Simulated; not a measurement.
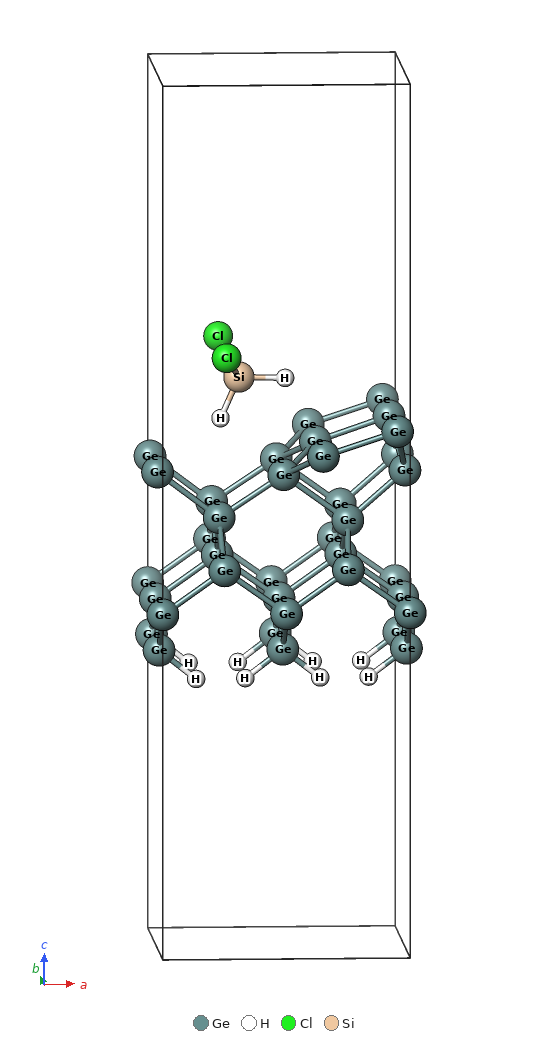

Figure: ball-and-stick view from the side at a slight tilt. The simulation cell is outlined; an atom on or near a face, edge or corner is repeated at each equivalent position. Finite groups of bonded atoms are drawn whole.

SiGe$_{24}$H$_{10}$Cl$_{2}$, a = 8.06 Å, b = 8.06 Å, c = 28.66 Å, α = 90.00°, β = 90.00°, γ = 90.00°.

The calculation used an electronic-structure code, DFT PBE+D3(BJ), scalar-relativistic, plane waves, PAW, with a 420 eV plane-wave basis, the zone sampled with 3×3×1 points, Gaussian smearing of 0.1 eV, no spin polarisation.

**Metal or not?**

A semiconductor at this level, with a gap of 0.42 eV on the k-mesh (the true edges may lie between mesh points, so the gap can be somewhat smaller).

The structure was taken from a structure based on an entry of the Crystallography Open Database, from which, or from its relaxed cell, a slab was cut and an adsorbate added. The atoms were relaxed in a fixed cell with DFT PBE+D3(BJ), scalar-relativistic, plane waves, PAW, but for twelve held in place.

The PBE+D3(BJ) relaxation behind this (37 atoms in its input) needed 15 min on 8 threads of Arm Neoverse V2, with a peak memory of 7.8 GiB. Launch command: `dft run input.yaml --threads 8 --pin off --max-ram 20480MiB --backend cpu --events-out ev --progress --plain --runs-dir out`. The host was shared, so the time is rough. The program was a development build.
